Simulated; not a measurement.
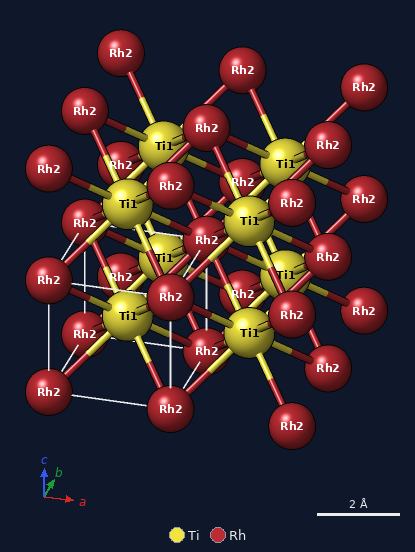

Reference structure: a symmetric starting cell of TiRh. Style: ball-and-stick. Shown: the cell of the calculation, repeated 2 × 2 × 2 with one cell outlined, from a free direction.

All numbers below come from an electronic-structure code, DFT PBE, scalar-relativistic, plane waves, PAW. Settings: plane-wave cutoff 420 eV; k-point mesh 14 × 14 × 14; occupations gaussian; smearing width 0.1 eV; no spin polarisation.

The variant: All lengths are scaled by +0.6 % (volume +1.8 %), the atoms keeping their fractional coordinates. No relaxation follows. The starting cell wasn't computed here and needn't be at equilibrium, so pressure and forces aren't due to the change alone.

The input:
```yaml
crystal:
  lattice:
    - [3.1342670362, 0.0, 0.0]
    - [0.0, 3.1342670362, 0.0]
    - [0.0, 0.0, 3.1342670362]
  atoms:
    - { symbol: Ti, position: [0.5, 0.5, 0.5] }
    - { symbol: Rh, position: [0.0, 0.0, 0.0] }
basis:
  ecutwfc: 420
kpoints:
  mp_grid: { grid: [14, 14, 14] }
hamiltonian:
  xc: pbe
scf:
  occupations: { method: gaussian, width: 0.1 }
output:
  forces: true
  stress: true
  eigenvalues: true
```

**What is the effect?**

The pressure is −4.2 GPa (not all of it need come from the change, since the unchanged cell can be under pressure at this level too). All forces vanish by symmetry. Among the bonded contacts that change: Rh–Ti 2.698 → 2.714 Å. The space group stays Pm-3m (No. 221).

The PBE single point behind this (2 atoms in its input) took 2.4 s (wall time) on one thread (processor not recorded). The program was a development build.
